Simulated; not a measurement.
Input file:

```
crystal:
  lattice:
    - [4.1181592746, 0.0, 0.0]
    - [0.0, 4.1190738598, 0.0]
    - [0.0, 0.0, 25.7864392098]
  atoms:
    - { symbol: Sn, position: [0.5, 0.25, 0.3296306222] }
    - { symbol: S, position: [0.0, 0.75, 0.3403554057] }
    - { symbol: S, position: [0.5, 0.25, 0.4304612287] }
    - { symbol: Sn, position: [0.0, 0.75, 0.4411860123] }
    - { symbol: Sn, position: [0.0, 0.25, 0.5588139877] }
    - { symbol: S, position: [0.5, 0.75, 0.5695387713] }
    - { symbol: S, position: [0.0, 0.25, 0.6596445943] }
    - { symbol: Sn, position: [0.5, 0.75, 0.6703693778] }
basis:
  ecutwfc: 420
kpoints:
  mp_grid: { grid: [7, 7, 1] }
hamiltonian:
  xc: pbe
scf:
  occupations: { method: gaussian, width: 0.05 }
output:
  forces: true
  eigenvalues: true
  write_density: true
  write_potential: true
  elf: true
  volumetric_format: npy
relax:
  adjacent_minimum: "off"
  f_tol: 0.03
  max_steps: 70
  constraints: [{ sites: [0, 1, 2, 3] }]
efield:
  axis: 3
  dipole_correction: true
  ramp_width: 0.04
```

Command:

```sh
dft run input.yaml --threads 4 --pin off --max-ram 10240MiB --backend cpu --events-out ev --progress --plain --runs-dir out
```

Method: DFT PBE, scalar-relativistic, plane waves, PAW.

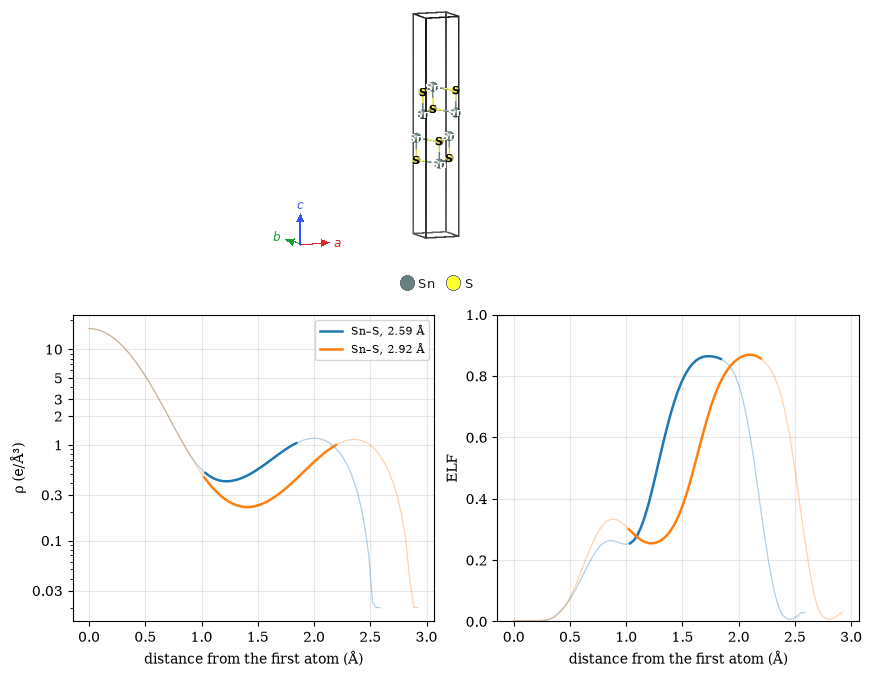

SnS (slab). Valence charge density (pseudo) and electron localisation function along straight lines between neighbouring atoms. Thin, pale parts lie inside the atomic spheres. The structure is drawn too.

In a PAW calculation such maps are meaningful between the atoms, not at the nuclei.

Question: Compare the contacts.

Answer: Sn–S (2.59 Å): ρ at the midpoint is about 0.43 e/Å³; the ELF peaks at about 0.85 in the valence shell of S, 0.8 Å from its nucleus, and is about 0.55 at the midpoint.
Sn–S (2.92 Å): the density is about 0.23 e/Å³ at the midpoint; the ELF peaks at about 0.85 in the valence shell of S, 0.8 Å from its nucleus, and drops to about 0.25 between the two atoms.
